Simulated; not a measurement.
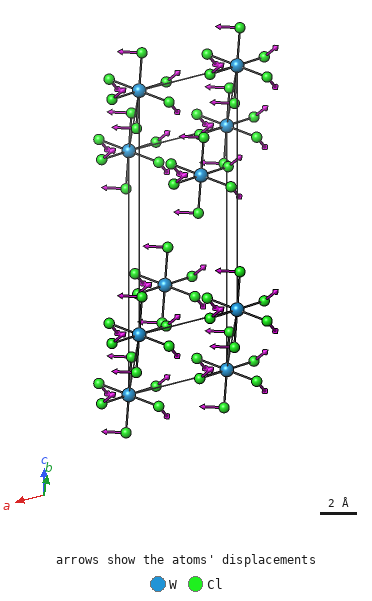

One vibrational mode of solid WCl6 at the zone centre. The purple arrows give the relative displacements of the atoms. The picture is a ball-and-stick view of the conventional cell (3 times the calculation's cell), seen from a free direction. Lengths and directions refer to the drawn axes.

These are results of DFT PBE+D3(BJ), scalar-relativistic, plane waves, PAW, not measurements.

Input file:
```yaml
crystal:
  lattice:
    - [3.061478353, 1.7675453512, 5.5896539125]
    - [-3.061478353, 1.7675453512, 5.5896539125]
    - [0.0, -3.5350907025, 5.5896539124]
  atoms:
    - { symbol: W, position: [0.0, 0.0, 0.0] }
    - { symbol: Cl, position: [0.3839677635, 0.0834584757, 0.7703023351] }
    - { symbol: Cl, position: [0.7703023351, 0.3839677635, 0.0834584757] }
    - { symbol: Cl, position: [0.0834584757, 0.7703023351, 0.3839677635] }
    - { symbol: Cl, position: [0.6160322365, 0.9165415243, 0.2296976649] }
    - { symbol: Cl, position: [0.2296976649, 0.6160322365, 0.9165415243] }
    - { symbol: Cl, position: [0.9165415243, 0.2296976649, 0.6160322365] }
basis:
  ecutwfc: 420
kpoints:
  mp_grid: { grid: [6, 6, 6] }
hamiltonian:
  xc: pbe
  dispersion: d3bj
scf:
  occupations: { method: gaussian, width: 0.05 }
output:
  eigenvalues: true
phonons:
  method: fd
  supercell: [1, 1, 1]
  amplitude: 0.02
  eigenvectors: true
  dielectric: false
```

Launched with:
```bash
dft run input.yaml --threads 2 --pin off --max-ram 5120MiB --backend cpu --events-out ev --progress --plain --runs-dir out
```

Frequencies are those without the non-analytic (LO–TO) term.

> What mode is this, and where does it lie in the spectrum?

This is the A_u mode at 14.1 meV, optical level 4 of 12, counted from below, infrared-active by symmetry. The W atoms stay at rest; atoms of one kind move against one another, with no net shift of their sublattice; the Cl–W bond lengths don't change to first order, so for these it is a bending, tilting or sliding motion.

Cost: the PBE+D3(BJ) phonon run behind this took 93 s of wall time on 2 threads of Intel Xeon 6975P-C (Granite Rapids), with a peak memory of 0.9 GiB. The host was shared, and the program was a development build.
